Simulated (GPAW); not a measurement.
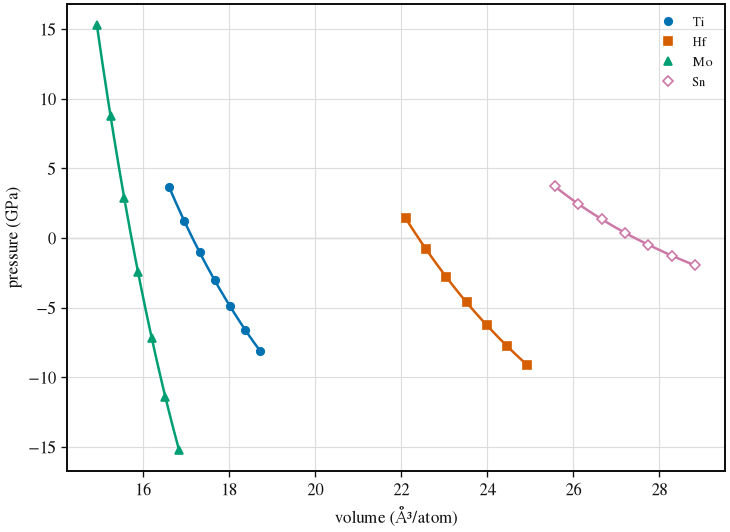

The picture above shows the pressure against volume, with one curve for each element, for Hf, Mo, Sn and Ti (all in space group Im-3m (No. 229)).

Method: PAW DFT in plane waves, on a grid or in atomic orbitals, no spin polarisation; energies at scaled volumes of the given cell, shape and fractions fixed, counted from the fit's minimum, third-order Birch-Murnaghan fit (GPAW 26.7.0). Level: PBE.

occupations Fermi–Dirac; smearing width 0.05 eV; potentials GPAW PAW data sets (gpaw data 1.2.1); wave cutoff 600 eV.

Settings that differ: Ti: k mesh 11×11×11; Hf: k mesh 10×10×10; Mo: k mesh 9×9×9; Sn: k mesh 10×10×10.

Question: Order the curves by fitted equilibrium volume, smallest first.

Answer: Mo 15.746, Ti 17.319, Hf 22.408, Sn 27.449 Å³/atom.

Question: For Ti: read off the course of the pressure.

Answer: It falls from 3.66 GPa at volume 16.62 Å³/atom to −8.13 GPa at 18.74 Å³/atom, and changes sign near 17.16 Å³/atom.

Question: For Hf: how does the pressure vary with volume?

Answer: It falls from 1.41 GPa at volume 22.11 Å³/atom to −9.11 GPa at 24.93 Å³/atom, and changes sign near 22.41 Å³/atom.

Run times: 4 timed runs behind this (PBE equation of state) took 14 to 67 s of wall time each, on one thread of various AMD EPYC, Arm Neoverse and Intel Xeon processors. The hosts were shared with other jobs, which can slow a run.
